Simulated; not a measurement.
**Band-structure calculation of KScO₂**

KScO₂ (R-3m, 4 atoms in the cell), computed with DFT, PBE, plane waves, PAW, no spin polarisation.

The structure derives from a Materials Project entry. The geometry comes from this level: r2SCAN. Figures and captions count atoms from 1; the log counts them from 0 in places.

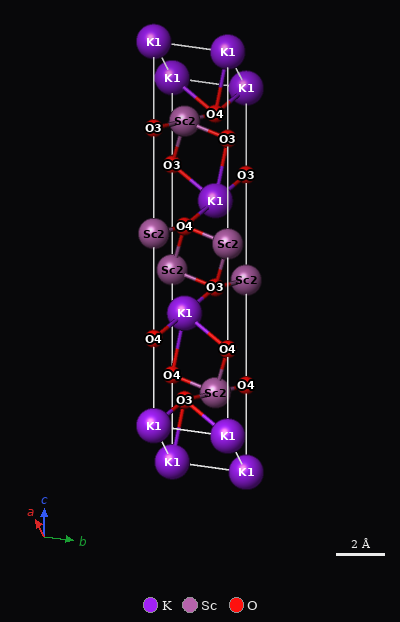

**Figure 1.** The structure (ball-and-stick view of the cell 3 times as large as that of the calculation, set on its symmetry axes, seen at an oblique angle; atoms are numbered from 1 in the order of the input).

Results in brief:

| quantity | value |
| --- | --- |
| outcome | converged |
| space group (tolerance 0.01 Å) | R-3m (166) |
| electrons treated | 32 |
| free energy | −4814.5026 eV |
| Fermi energy | 9.672 eV |
| gap on the k-point mesh | 3.68 eV |
| pressure | 2.85 GPa |
| largest force (length of the vector) | 0.110 eV/Å |
| hardware | 2 threads of Arm Neoverse V1, 24 GiB of memory available, shared host |
| wall time | 5.9 s (CPU time 11 s) |
| peak memory | 0.4 GiB |

Input:
```yaml
crystal:
  lattice:
    - [1.6066071558, 0.9275750739, 6.1049126586]
    - [-1.6066071558, 0.9275750739, 6.1049126586]
    - [0.0, -1.8551501478, 6.1049126586]
  atoms:
    - { symbol: K, position: [0.0, 0.0, 0.0] }
    - { symbol: Sc, position: [0.5, 0.5, 0.5] }
    - { symbol: O, position: [0.7740250572, 0.7740250572, 0.7740250572] }
    - { symbol: O, position: [0.2259749428, 0.2259749428, 0.2259749428] }
kpoints:
  mp_grid: { grid: [10, 10, 10] }
  band_path:
    path:
      - [[0.0, 0.0, 0.0], [0.5, 0.5, 0.5], [0.8179430019829, 0.1820569980171, 0.5]]
      - [[0.5, -0.1820569980171, 0.1820569980171], [0.5, 2.502770203036e-16, 3.089783399846e-16], [0.0, 0.0, 0.0], [0.3410284990085, -0.3410284990085, -8.74743002402e-18]]
      - [[0.6589715009915, -1.295597224814e-17, 0.3410284990085], [0.5, -3.016651466724e-16, 0.5], [0.0, 0.0, 0.0]]
    npoints: 10
hamiltonian:
  xc: pbe
scf:
  occupations: { method: fermi_dirac, width: 0.02 }
  n_extra_bands: 5
output:
  forces: true
  stress: true
  eigenvalues: true
```

Launched with:
```bash
dft run input.yaml --threads 2 --pin off --max-ram 2211MiB --backend cpu --events-out ev --progress --plain --runs-dir out
```

The program's output:
```
basis.fft_grid_basis auto: the FFT boxes are laid along the combinations [[1, 0, -1], [0, 1, -1], [0, 0, 1]] of the cell's own vectors, 3.213, 3.213 and 6.381 Å long. The dense box has 24×24×45 points. Along the cell's own vectors, as sized, it would have 45×45×45, 3.52 times as many. Of the 12 symmetry operations that the crystal satisfies within crystal.symmetry.tolerance (time reversal apart; of a slab, those that keep its plane) the dense box along the cell's own vectors carries 12, and the one as laid loses 8 of those. basis.fft_grid_basis: typed keeps the cell's own vectors: state it where this run's energies or levels are differenced outside the engine with another run's, or held beside a run that keeps those vectors.
scf.n_extra_bands = 5 over 16 filled bands (N_el = 32.0): the run solves 21 bands
Engine: dft, aarch64-unknown-linux-gnu
Pseudopotentials: kind: paw
Pseudopotential: K, paw, valence charge 9, recommended cutoff 420 eV (normal), K.paw
Pseudopotential: Sc, paw, valence charge 11, recommended cutoff 420 eV (normal), Sc.paw
Pseudopotential: O, paw, valence charge 6, recommended cutoff 420 eV (normal), O.paw
Functional definition: PBE
  parameter kappa = 0.804
  parameter beta = 0.06672455060314922
  exchange = pbe_x(kappa = kappa, mu = beta*pi^2/3)
  correlation = pbe_c(beta = beta)
Crystal: 4 atoms, lattice volume = 54.587 Å³
Basis set: ecut = 420 eV, 1071 PW (Γ), FFT grids on a1−a3, a2−a3, a3, exchange–correlation on 48×48×90 points (8 copies of the dense FFT grid, shifted against one another)
Bands: 21, of which v1, the nominal top of the filled ones, is band 16 counted from 1 (15 counted from 0)
Symmetry: 12 space group operations
Space group: R-3m (ITA 166), of the structure as read, at distance tolerance 3.8e-5 Å
k-points: 116 of 1000
Non-local potential: K, projectors of the file, l = 0: 3, l = 1: 2, l = 2: 2
Non-local potential: Sc, projectors of the file, l = 0: 3, l = 1: 2, l = 2: 3, l = 3: 1
Non-local potential: O, projectors of the file, l = 0: 2, l = 1: 2, l = 2: 1
PAW form: soft (Blöchl's): semilocal exchange-correlation on the pseudo side does not see the compensation charge
PAW one-centre angular grid: K, 110 points (default); XC on 64 Gauss nodes
PAW one-centre angular grid: Sc, 590 points (default); XC on 64 Gauss nodes
PAW one-centre angular grid: O, 110 points (default); XC on 64 Gauss nodes
Initial density: superposition of atomic densities (neutral atoms: chi_scale 0, normalization atom), corrected by the library's trained network
Initial wavefunctions: pseudopotential atomic-orbital guess
Functional: x = pbe(κ = 0.804, μ = 0.2195149727645171), c = pbe(β = 0.06672455060314922)
SCF iter   1: F=—  HF=-4814.503074 eV  |F-HF|=—  |Δ(HF+E_count)|=         —  Δρ=1.39e-3  dr2=6.52e-4  ethr=1.77e-3  ⟨swp⟩=5.8  Hψ=12265  notcnv=0
preconditioner: auto → none  [insulator: Δε(μ)=3.669 eV  Ē_g=16.915 eV  σ=0.020 eV  W_gap=1.00  n_scr=16 (ndim 8)  ℏωp=26.6 eV  f_vac=0.018  D(μ)=0.00/eV (n_scr^D=0)  ε∞_Penn≈3.5]
SCF iter   2: F=—  HF=-4814.502508 eV  |F-HF|=—  |Δ(HF+E_count)|=   5.66e-4  Δρ=8.39e-4  dr2=3.56e-4  ethr=2.04e-6  ⟨swp⟩=2.0  Hψ=5523  notcnv=0  defer=72
SCF iter   3: F=—  HF=-4814.502510 eV  |F-HF|=—  |Δ(HF+E_count)|=   1.69e-6  Δρ=4.64e-4  dr2=8.66e-5  ethr=1.11e-6  ⟨swp⟩=2.0  Hψ=3928  notcnv=0  defer=72
SCF iter   4: F=—  HF=-4814.502559 eV  |F-HF|=—  |Δ(HF+E_count)|=   4.87e-5  Δρ=1.64e-4  dr2=1.46e-5  ethr=2.71e-7  ⟨swp⟩=2.0  Hψ=3018  notcnv=0  defer=73
SCF iter   5: F=—  HF=-4814.502566 eV  |F-HF|=—  |Δ(HF+E_count)|=   7.04e-6  Δρ=5.40e-5  dr2=1.48e-6  ethr=4.57e-8  ⟨swp⟩=2.3  Hψ=3462  notcnv=0  defer=73
SCF iter   6: F=-4814.502567 eV  HF=-4814.502567 eV  |F-HF|=3.06e-7  |Δ(HF+E_count)|=   1.46e-6  Δρ=1.83e-5  dr2=6.87e-8  ethr=3.13e-10  ⟨swp⟩=5.8  Hψ=10807  notcnv=0
SCF 1 converged in 6 iterations: F = -4814.502567 eV  dr2 = 6.87e-8
  greatest PAW one-centre occupation: 0.998 electrons in one spin orbital (limit 2), on the Sc atom at site 1 (counted from 0), in its partial waves of l = 0
NSCF: frozen V_eff on 73 k-points
SCF converged after 6 iterations
Free energy (F): -4814.502567 eV
Harris-Foulkes:  -4814.502567 eV  (|F-HF|=3.06e-7)
Internal energy: -4814.502567 eV  (E = F + TS)
E sigma→0 (E₀):  -4814.502567 eV
Fermi energy:    9.672194 eV
--- Per-component energies (eV) ---
  E_band       = -207.587112
  E_kinetic    = 871.556910
  E_local      = -1980.871171  (includes V_loc(G=0)·N_el)
  E_nonlocal   = 187.030046
  E_hartree    = 708.487937
  E_xc         = -391.565481
  E_vxc        = -488.352579  (∫ρ·V_xc dr)
  E_paw        = -2051.956168  (= ΣΔE_a)
  E_vpaw       = -213.927696  (= ΣTr[D̂ρ^β])
  E_aug_tail   = 0.004918  (compensation charges beyond the density's cutoff)
  E_ewald      = -2157.189559
  E_smearing   = -0.000000  (= −TS)
  E_closure    = -0.000000  (closes the sum)
  Σ components = -4814.502567   (vs F -4814.502567, Δ=0.00e0)
--- Forces (eV/Å), atoms counted from 1 ---
  atom   1  K      0.00000000    -0.00000000     0.00000000
  atom   2  Sc     0.00000000     0.00000000    -0.00000000
  atom   3  O      0.00000000     0.00000000    -0.10978380
  atom   4  O      0.00000000    -0.00000000     0.10978380
  max |Σ_I F_I| component: 1.39e-17 eV/Å
--- Stress (GPa, compression-positive) ---
        3.058228       0.000000       0.000000
        0.000000       3.058228      -0.000000
        0.000000      -0.000000       2.443425
  P = ⅓ Tr σ = 2.8533 GPa (28.533 kbar)
--- Band table (eV; the first three rows and the last of 116) ---
  k-point 0: bands = ["-39.2337", "-20.9337", "-18.0436", "-17.6414", "-17.6414", "-8.3263", "-7.5871", "-3.9312", "-3.7754", "-3.7754", "4.8717", "5.8743", "5.8743", "7.5848", "7.8259", "7.8259", "12.5368", "12.8051", "12.8051", "13.2186", "15.3011"]
  k-point 1: bands = ["-39.2281", "-20.9099", "-18.0287", "-17.6987", "-17.6512", "-8.2460", "-7.5972", "-3.9515", "-3.9098", "-3.8062", "5.0206", "5.8140", "5.9311", "7.4346", "7.6148", "7.7158", "12.7517", "12.9015", "12.9613", "13.3128", "15.1618"]
  k-point 2: bands = ["-39.2132", "-20.8468", "-17.9907", "-17.8433", "-17.6765", "-8.0423", "-7.6295", "-4.2518", "-3.9800", "-3.8856", "5.3350", "5.6987", "6.0725", "6.6606", "7.4653", "7.6427", "12.5857", "13.3265", "13.4646", "13.6155", "14.9780"]
  k-point 115: bands = ["-39.2338", "-20.9365", "-18.0368", "-17.6414", "-17.6414", "-8.5286", "-7.3141", "-4.0348", "-3.7757", "-3.7757", "5.3471", "5.9160", "5.9160", "6.8352", "7.7457", "7.7457", "12.8478", "12.8478", "13.1316", "13.2760", "15.6728"]
```

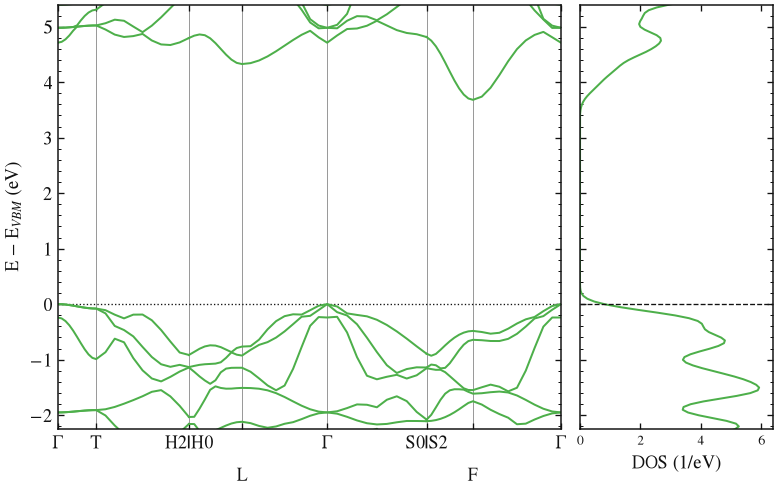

**Figure 2.** Band structure along Γ–T–H2|H0–L–Γ–S0|S2–F–Γ and density of states (the curve is built from the levels of the k mesh with Gaussians 0.3 eV wide, which also blur the band edges), with energies from the valence-band top. There is a gap of 3.68 eV on this path, indirect, from Γ to F.

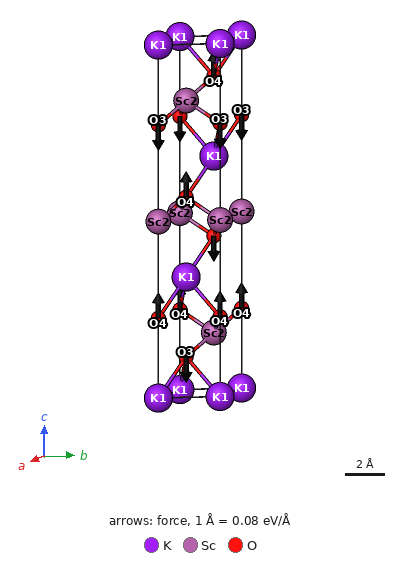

**Figure 3.** Forces on the atoms as black arrows (ball-and-stick view of the cell 3 times as large as that of the calculation, set on its symmetry axes, seen slightly off an axis; atoms are numbered from 1 in the order of the input). The largest act on O3, O4 (0.11 eV/Å). The geometry is not a stationary point of this energy.
